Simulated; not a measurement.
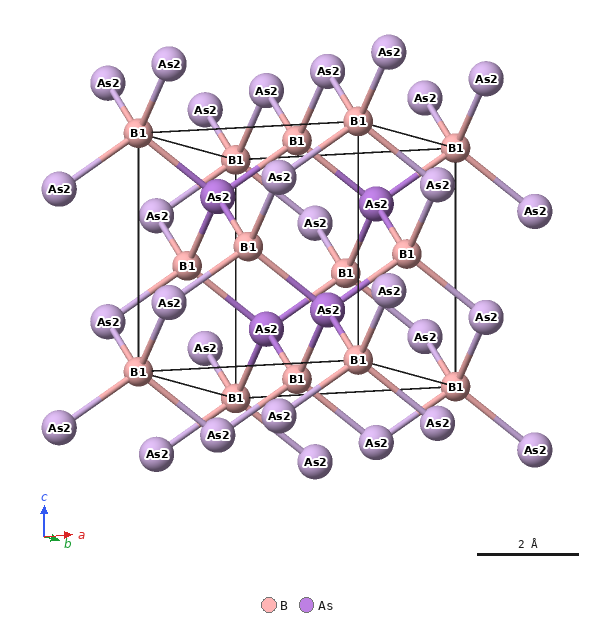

Figure 1. The structure as given in the input (ball-and-stick view of the cell 4 times as large as that of the calculation, set on its symmetry axes, seen at an oblique angle; neighbours outside the cell are drawn fainter; atoms are numbered from 1 in the order of the input). Near neighbours in the crystal (not all of them lie inside the picture): B has 4 As at 2.07 Å; As has 4 B at 2.07 Å.

# What a change does: band-structure calculation on BAs

System: BAs (2 atoms in the cell).
Method of run A: DFT, PBE, plane waves, PAW, no spin polarisation.

The structure derives from an entry of the Crystallography Open Database. The geometry comes from this level: r2SCAN. Text and figures count atoms from 1; the logs count them from 0 in places.

Input, run A:
```yaml
crystal:
  lattice:
    - [0.0, 2.3918699032, 2.3918699032]
    - [2.3918699032, 0.0, 2.3918699032]
    - [2.3918699032, 2.3918699032, 0.0]
  atoms:
    - { symbol: B, position: [0.0, 0.0, 0.0] }
    - { symbol: As, position: [0.25, 0.25, 0.25] }
kpoints:
  mp_grid: { grid: [10, 10, 10] }
  band_path:
    path:
      - [0.0, 0.0, 0.0]
      - [-0.5, -0.5, 0.0]
      - [-0.375, -0.375, 0.25]
      - [-0.375, 0.0, 0.375]
      - [0.0, 0.0, 0.5]
      - [-0.5, -0.25, 0.25]
      - [0.0, 0.398437, 0.398438]
    npoints: 1
hamiltonian:
  xc: pbe
scf:
  occupations: { method: fixed }
  n_extra_bands: 4
output:
  forces: true
  stress: true
  eigenvalues: true
```

Launched with:
```bash
dft run input.yaml --threads 2 --pin off --max-ram 3686MiB --backend cpu --events-out ev --progress --plain --runs-dir out
```

Hardware: 2 threads of Intel Xeon @ 2.50GHz (Skylake/Cascade Lake), 189 GiB of memory available, shared host.

Output, shortened to warnings, some set-up lines, iterations and results (run A):
```
Basis set: ecut = 420 eV, 531 PW (Γ), exchange–correlation on 48×48×48 points (8 copies of the dense FFT grid, shifted against one another)
Symmetry: 24 space group operations
k-points: 47 of 1000 (time reversal used)
Initial density: superposition of atomic densities (neutral atoms: chi_scale 0, normalization atom), corrected by the library's trained network
[...]
SCF iter   1: F=—  HF=-5012.101987 eV  |F-HF|=—  |Δ(HF+E_count)|=         —  Δρ=7.84e-4  dr2=9.64e-5  ethr=1.77e-3  ⟨swp⟩=4.4  Hψ=3059  notcnv=0  defer=63
SCF iter   2: F=—  HF=-5012.101999 eV  |F-HF|=—  |Δ(HF+E_count)|=   1.16e-5  Δρ=4.31e-4  dr2=3.02e-5  ethr=5.35e-7  ⟨swp⟩=2.7  Hψ=1459  notcnv=0  defer=87
SCF iter   3: F=—  HF=-5012.102022 eV  |F-HF|=—  |Δ(HF+E_count)|=   2.32e-5  Δρ=2.39e-4  dr2=4.90e-6  ethr=1.68e-7  ⟨swp⟩=2.1  Hψ=984  notcnv=0  defer=88
SCF iter   4: F=—  HF=-5012.102046 eV  |F-HF|=—  |Δ(HF+E_count)|=   2.40e-5  Δρ=4.80e-5  dr2=8.04e-7  ethr=2.72e-8  ⟨swp⟩=2.3  Hψ=1028  notcnv=0  defer=92
SCF iter   5: F=-5012.102046 eV  HF=-5012.102046 eV  |F-HF|=1.08e-8  |Δ(HF+E_count)|=   1.13e-7  Δρ=8.38e-6  dr2=2.59e-8  ethr=4.47e-9  ⟨swp⟩=2.0  Hψ=1032  notcnv=0  defer=88
SCF iter   6: F=-5012.102046 eV  HF=-5012.102046 eV  |F-HF|=5.89e-9  |Δ(HF+E_count)|=   3.20e-9  Δρ=3.93e-6  dr2=4.31e-9  ethr=1.44e-10  ⟨swp⟩=5.0  Hψ=2754  notcnv=0
SCF 1 converged in 6 iterations: F = -5012.102046 eV  dr2 = 4.31e-9
NSCF: frozen V_eff on 7 k-points
SCF converged after 6 iterations
Free energy (F): -5012.102046 eV
Harris-Foulkes:  -5012.102046 eV  (|F-HF|=5.89e-9)
Internal energy: -5012.102046 eV  (E = F + TS)
E sigma→0 (E₀):  -5012.102046 eV
Fermi energy:    11.058388 eV
--- Per-component energies (eV) ---
  E_band       = -211.304875
  E_kinetic    = 151.892242
  E_local      = -1697.628781  (includes V_loc(G=0)·N_el)
  E_nonlocal   = -657.799888
  E_hartree    = 941.434320
  E_xc         = -111.363313
  E_vxc        = -117.573216  (∫ρ·V_xc dr)
  E_paw        = -1915.293077  (= ΣΔE_a)
  E_vpaw       = 226.939195  (= ΣTr[D̂ρ^β])
  E_aug_tail   = 0.000007  (compensation charges beyond the density's cutoff)
  E_ewald      = -1723.343555
  E_smearing   = -0.000000  (= −TS)
  E_closure    = -0.000000  (closes the sum)
  Σ components = -5012.102046   (vs F -5012.102046, Δ=0.00e0)
--- Forces (eV/Å), atoms counted from 1 ---
  atom   1  B      0.00000000    -0.00000000    -0.00000000
  atom   2  As    -0.00000000    -0.00000000     0.00000000
  max |Σ_I F_I| component: 4.80e-16 eV/Å
--- Stress (GPa, compression-positive) ---
        2.170436       0.000000      -0.000000
        0.000000       2.170436       0.000000
       -0.000000       0.000000       2.170436
  P = ⅓ Tr σ = 2.1704 GPa (21.704 kbar)
```

Run B used a changed input.

The two runs side by side:

| quantity | run A | run B |
| --- | --- | --- |
| outcome | converged | converged |
| free energy per atom (eV) | −2506.0510 | −2510.6709 |
| gap on the mesh (eV) | 1.19 | 1.37 |
| pressure (GPa) | 2.17 | 0.01 |
| largest force (eV/Å) | 0.000 | 0.000 |
| SCF iterations | 6 | 6 |
| irreducible k-points | 47 | 47 |
| plane waves at Γ | 531 | 725 |
| wall time (shared host) | 3.7 s | 8 s |

What was changed in the input?

The change (lines with − go, lines with + come):
```diff
-  xc: pbe
+  xc: r2scan
```

The total energies belong to different methods, so their difference says nothing on which is more stable or more accurate. The gap on the mesh goes from 1.19 to 1.37 eV. The pressure goes from 2.17 to 0.01 GPa. The functional changes from PBE to r2SCAN. The number of SCF iterations is the same. The default cutoff goes from 420 to 500 eV with the change. The plane waves at Γ go from 531 to 725. On the same kind of shared host run B took about 2.2 times as long.

Output, shortened to warnings, some set-up lines, iterations and results (run B):
```
Basis set: ecut = 500 eV, 725 PW (Γ), exchange–correlation on 100×100×100 points (64 copies of the dense FFT grid, shifted against one another)
Symmetry: 24 space group operations
k-points: 47 of 1000 (time reversal used)
Initial density: superposition of atomic densities (neutral atoms: chi_scale 0, normalization atom), corrected by the library's trained network
[...]
SCF iter   1: F=—  HF=-5021.317453 eV  |F-HF|=—  |Δ(HF+E_count)|=         —  Δρ=5.89e-3  dr2=1.05e-2  dr2_τ=9.42e-2  ethr=1.77e-3  ⟨swp⟩=4.1  Hψ=3027  notcnv=0  defer=59
SCF iter   2: F=—  HF=-5021.341557 eV  |F-HF|=—  |Δ(HF+E_count)|=   2.41e-2  Δρ=2.40e-3  dr2=8.44e-4  dr2_τ=1.14e-4  ethr=5.84e-5  ⟨swp⟩=2.1  Hψ=1518  notcnv=0  defer=87
SCF iter   3: F=—  HF=-5021.341638 eV  |F-HF|=—  |Δ(HF+E_count)|=   8.14e-5  Δρ=1.30e-3  dr2=2.05e-4  dr2_τ=3.13e-6  ethr=4.69e-6  ⟨swp⟩=3.0  Hψ=1133  notcnv=0  defer=87
SCF iter   4: F=—  HF=-5021.341700 eV  |F-HF|=—  |Δ(HF+E_count)|=   6.16e-5  Δρ=1.44e-4  dr2=2.71e-6  dr2_τ=1.14e-7  ethr=1.14e-6  ⟨swp⟩=1.9  Hψ=669  notcnv=0  defer=82
SCF iter   5: F=—  HF=-5021.341701 eV  |F-HF|=—  |Δ(HF+E_count)|=   1.11e-6  Δρ=2.04e-5  dr2=5.00e-8  dr2_τ=1.94e-9  ethr=1.50e-8  ⟨swp⟩=2.3  Hψ=751  notcnv=0  defer=14
SCF iter   6: F=-5021.341701 eV  HF=-5021.341701 eV  |F-HF|=5.39e-10  |Δ(HF+E_count)|=   5.56e-9  Δρ=7.28e-6  dr2=1.08e-8  dr2_τ=3.33e-10  ethr=2.78e-10  ⟨swp⟩=3.8  Hψ=3013  …
SCF 1 converged in 6 iterations: F = -5021.341701 eV  dr2 = 1.08e-8
NSCF: frozen V_eff on 7 k-points
SCF converged after 6 iterations
Free energy (F): -5021.341701 eV
Harris-Foulkes:  -5021.341701 eV  (|F-HF|=5.39e-10)
Internal energy: -5021.341701 eV  (E = F + TS)
E sigma→0 (E₀):  -5021.341701 eV
Fermi energy:    10.969906 eV
--- Per-component energies (eV) ---
  E_band       = -223.667357
  E_kinetic    = 151.412613
  E_local      = -1698.045472  (includes V_loc(G=0)·N_el)
  E_nonlocal   = -657.627397
  E_hartree    = 942.500413
  E_xc         = -105.605796
  E_vxc        = -125.552339  (∫ρ·V_xc dr)
  E_paw        = -1929.156651  (= ΣΔE_a)
  E_vpaw       = 214.895274  (= ΣTr[D̂ρ^β])
  E_aug_tail   = -0.000007  (compensation charges beyond the density's cutoff)
  E_vtau       = 6.247481  (kinetic-family band-sum trace: ∫τ·v_τ [+ j·A + Jᵃ·Aᵃ] dr)
  E_ewald      = -1723.343555
  E_core_change = -1.475850  (= ΣΔE_core)
  E_smearing   = -0.000000  (= −TS)
  E_closure    = -0.000000  (closes the sum)
  Σ components = -5021.341701   (vs F -5021.341701, Δ=0.00e0)
--- Forces (eV/Å), atoms counted from 1 ---
  atom   1  B      0.00000000    -0.00000000     0.00000000
  atom   2  As     0.00000000    -0.00000000     0.00000000
  max |Σ_I F_I| component: 4.85e-16 eV/Å
--- Stress (GPa, compression-positive) ---
        0.009591      -0.000000      -0.000000
       -0.000000       0.009591       0.000000
       -0.000000       0.000000       0.009591
  P = ⅓ Tr σ = 0.0096 GPa (0.096 kbar)
```
